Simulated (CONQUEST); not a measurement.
**Run report: GeSe, single-point calculation**

System: GeSe (Pnma, 8 atoms in the cell).
Method: Kohn-Sham DFT of a periodic cell, PBE, PseudoDojo NC PBE, no spin polarisation (CONQUEST 1.3).

The structure derives from an entry of the Crystallography Open Database.

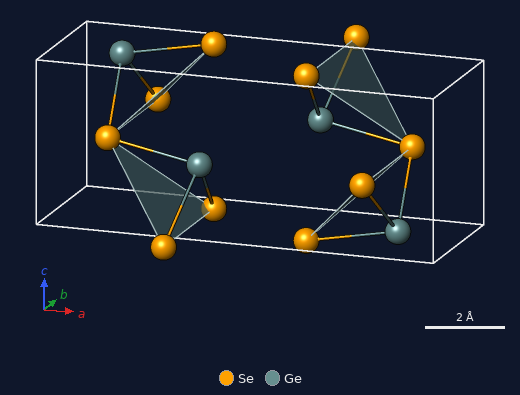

*The structure (polyhedral view of the cell of the calculation, set on other vectors, seen slightly off an axis; polyhedra are completed across the faces of the cell).*

### Key numbers

```json
{"quantity": "outcome", "value": "converged"}
{"quantity": "space group (tolerance 0.01 Å)", "value": "Pnma (62)"}
{"quantity": "electrons treated", "value": "120"}
{"quantity": "free energy", "value": "−22913.9785 eV"}
{"quantity": "Fermi energy", "value": "−4.027 eV"}
{"quantity": "gap on the k-point mesh", "value": "0.72 eV"}
{"quantity": "pressure", "value": "8.36 GPa"}
{"quantity": "largest force (length of the vector)", "value": "1.343 eV/Å"}
{"quantity": "hardware", "value": "1 thread of Intel Xeon (Granite Rapids), 64 GiB of memory available, shared host"}
{"quantity": "wall time", "value": "46 s"}
{"quantity": "peak memory", "value": "0.92 GiB"}
```

Points of doubt noted for this run: small atomic basis. The cell is under a pressure of 8.4 GPa at this level, so it is not at its volume of zero pressure.

### The input
```
IO.Title GeSe
IO.Coordinates coords.dat
IO.FractionalAtomicCoords T
IO.Iprint 2
IO.Iprint_init 1
General.NumberOfSpecies 2
General.PseudopotentialType hamann
AtomMove.TypeOfRun static
AtomMove.FullStress T
Grid.GridCutoff 120
DM.SolutionMethod diagon
Diag.MPMesh T
Diag.GammaCentred T
Diag.MPMeshX 7
Diag.MPMeshY 6
Diag.MPMeshZ 3
Diag.kT 0.00183747
minE.SCTolerance 1e-6
SC.MaxIters 100
IO.AtomChargeOutput T
%block ChemicalSpeciesLabel
1 78.960 Se
2 72.610 Ge
%endblock
```

Launch command:
```bash
Conquest
```

### Log
```
Simulation cell dimensions:     7.2188 a0 x     8.2770 a0 x    20.3901 a0

      Atomic coordinates (a0)
         Atom         X         Y         Z  Species
            1    1.8047    4.1633    3.0177        1
            2    1.8047    8.2522   13.2128        1
            3    5.4141    0.0248    7.1773        1
            4    5.4141    4.1137   17.3724        1
            5    1.8047    0.8774   17.9229        2
            6    1.8047    3.2611    7.7279        2
            7    5.4141    5.0159   12.6623        2
            8    5.4141    7.3996    2.4672        2

         Monkhorst-Pack mesh:   7 x   6 x   3 gamma-centred
        This calculation includes non-local pseudopotentials,
         with a maximum core radius of      7.09479220

    Job title: GeSe
    Job to be run: static calculation

    Ground state search:
      Support functions represented with PAO basis
      1:1 PAO to SF mapping
      Non-spin-polarised electrons
      Solving for the K matrix using diagonalisation
      Using Fermi-Dirac smearing

    Integration grid size:     36 x   48 x  108

    Integration grid spacing:  0.201 a0 x 0.172 a0 x 0.189 a0

    Number of species:  2
    --------------------------------------------------------
    |   #  mass (au)  Charge (e)  SF Rad (a0)  NSF  Label  |
    --------------------------------------------------------
    |   1     78.960      16.000        6.617   13  Se     |
    |   2     72.610      14.000        7.419   13  Ge     |
    --------------------------------------------------------
          SCF tolerance:                 0.00000100
          SCF iterations:               100

    The functional used will be GGA PBE96

           radial cut-off to be used is taken to be max PAO cut-off radius for this species:    6.366323

           greatest ang. mom. for making density from PAOs:  2

           radial cut-off to be used is taken to be max PAO cut-off radius for this species:    7.094792

           greatest ang. mom. for making density from PAOs:  2
    Minimum blocs/proc is     2916. Maximum blocs/proc is     2916
    set_atom_dens: In set_atomic_density, electrons :     120.000000000000
 matrix_size & matrix_size_padH =          104         104

    Screened ion int: energy:    -650.714067786964 Ha

    new_SC_potl: Starting.  Tolerance:  0.10000E-05

    PulayMixSC: Starting Pulay mixing, A_up =  0.500 A_dn =  0.500
    PulayMixSC: Spin non-polarised calculation.
          Harris-Foulkes Energy            :      -842.102928665690342 Ha
          GroundState Energy (E-(1/2)TS)   :      -842.102928674135910 Ha
          Free Energy (E-TS)               :      -842.102928682581364 Ha
          DFT Total Energy                 :      -842.044401814627577 Ha
          Total number of electrons        :       120.000000000001222
    PulayMixSC: Pulay iteration     1 residual:              0.76895E-03
          Harris-Foulkes Energy            :      -842.074033307978993 Ha
          GroundState Energy (E-(1/2)TS)   :      -842.074033828874462 Ha
          Free Energy (E-TS)               :      -842.074034349769818 Ha
          DFT Total Energy                 :      -842.071742783551485 Ha
          Total number of electrons        :       120.000023324378049
    PulayMixSC: Pulay iteration     2 residual:              0.21168E-03
          Harris-Foulkes Energy            :      -842.073279329732713 Ha
          GroundState Energy (E-(1/2)TS)   :      -842.073279557258843 Ha
          Free Energy (E-TS)               :      -842.073279784784859 Ha
          DFT Total Energy                 :      -842.072906684931013 Ha
          Total number of electrons        :       120.000033747193640
    PulayMixSC: Pulay iteration     3 residual:              0.90320E-04
          Harris-Foulkes Energy            :      -842.073182497027346 Ha
          GroundState Energy (E-(1/2)TS)   :      -842.073182808366937 Ha
          Free Energy (E-TS)               :      -842.073183119706528 Ha
          DFT Total Energy                 :      -842.073143303223901 Ha
          Total number of electrons        :       120.000039336102063
    PulayMixSC: Pulay iteration     4 residual:              0.36701E-04
          Harris-Foulkes Energy            :      -842.073177010921654 Ha
          GroundState Energy (E-(1/2)TS)   :      -842.073177293400022 Ha
          Free Energy (E-TS)               :      -842.073177575878390 Ha
          DFT Total Energy                 :      -842.073176845835633 Ha
          Total number of electrons        :       120.000042465781675
    PulayMixSC: Pulay iteration     5 residual:              0.51314E-05
          Harris-Foulkes Energy            :      -842.073177492820946 Ha
          GroundState Energy (E-(1/2)TS)   :      -842.073177774439728 Ha
          Free Energy (E-TS)               :      -842.073178056058396 Ha
          DFT Total Energy                 :      -842.073177460387683 Ha
          Total number of electrons        :       120.000041162957189
    PulayMixSC: Pulay iteration     6 residual:              0.12698E-05
          Harris-Foulkes Energy            :      -842.073177460675538 Ha
          GroundState Energy (E-(1/2)TS)   :      -842.073177742239523 Ha
          Free Energy (E-TS)               :      -842.073178023803621 Ha
          DFT Total Energy                 :      -842.073177460040029 Ha
          Total number of electrons        :       120.000042194052384
    PulayMixSC: Pulay iteration     7 residual:              0.14118E-06
    PulayMixSC: Reached SCF tolerance of  0.14118E-06 after      7 iterations
      | Number of electrons      =       120.000042
      |* band energy as 2Tr[K.H] =      -134.059234509830162 Ha
      |  screened ion-ion energy =      -650.714067786963824 Ha
      |  Ha correction           =         0.599039972615989 Ha
      |  XC correction           =       -57.898913533482286 Ha
      | GS Energy as E-(1/2)TS   =      -842.073177742239523 Ha
      | Free Energy as E-TS      =      -842.073178023803621 Ha
      |* Harris-Foulkes energy   =      -842.073177460675538 Ha
      |* DFT total energy        =      -842.073177460040029 Ha
      |  estimated accuracy      =        -0.000000000635509 Ha

    force: Forces on atoms (Ha/a0)
    force:  Atom   X              Y              Z
    force:     1  -0.0000000000  -0.0106432512  -0.0163199311
    force:     2   0.0000000000   0.0106432512  -0.0163199311
    force:     3   0.0000000000  -0.0106432512   0.0163199311
    force:     4  -0.0000000000   0.0106432512   0.0163199311
    force:     5   0.0000000000  -0.0101510293   0.0240582719
    force:     6  -0.0000000000   0.0101510293   0.0240582719
    force:     7  -0.0000000000  -0.0101510293  -0.0240582719
    force:     8   0.0000000000   0.0101510293  -0.0240582719

    force: Maximum force :        0.02405827(Ha/a0) on atom         6 in z direction
    force: Force Residual:        0.02303761 Ha/a0
    force: Total stress:         -8.68974203     0.00000000    -0.00000000 GPa
                             0.00000000    -6.84834792    -0.00000000
                             0.00000000    -0.00000000    -9.53485423
    force: Average pressure:      8.35764806 GPa

    force: Finished force
    get_E_and_F: Change in energy during last step of electronic optimisation:  0.32145E-07

    BIBLIOGRAPHY: Please consider citing the following references in the conquest.bib file

    CONQUEST:         Bowler2002pt, Miyazaki2004, Nakata2020
    Basis:            Bowler2019
    DM:               Bowler:2006xr
    Pseudopotentials: Hamann2013, Bowler2019
    XC functional:    Perdew1996
```

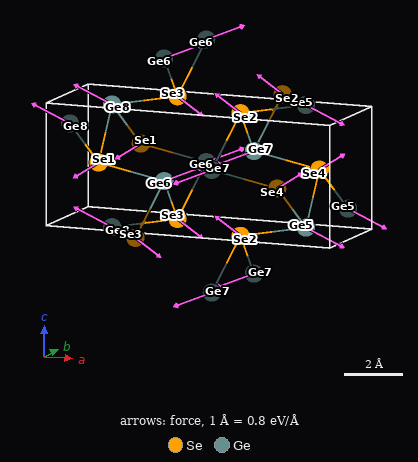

*Forces on the atoms as pink arrows (ball-and-stick view of the cell of the calculation, set on other vectors, seen slightly off an axis; neighbours outside the cell are drawn fainter; atoms are numbered from 1 in the order of the input).*

The largest act on all 4 Ge atoms (1.34 eV/Å); all 4 Se atoms (1.00 eV/Å). The geometry is not a stationary point of this energy.

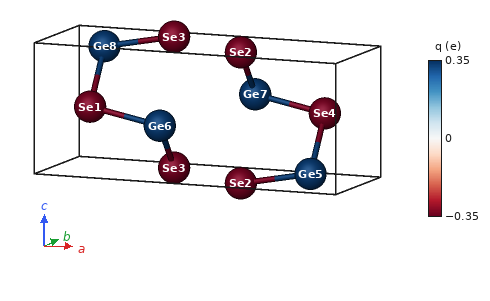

*Mulliken charges, as the colour of each atom (ball-and-stick view of the cell of the calculation, set on other vectors, seen slightly off an axis; atoms are numbered from 1 in the order of the input).*

By element: Se −0.34 and Ge +0.34 e.
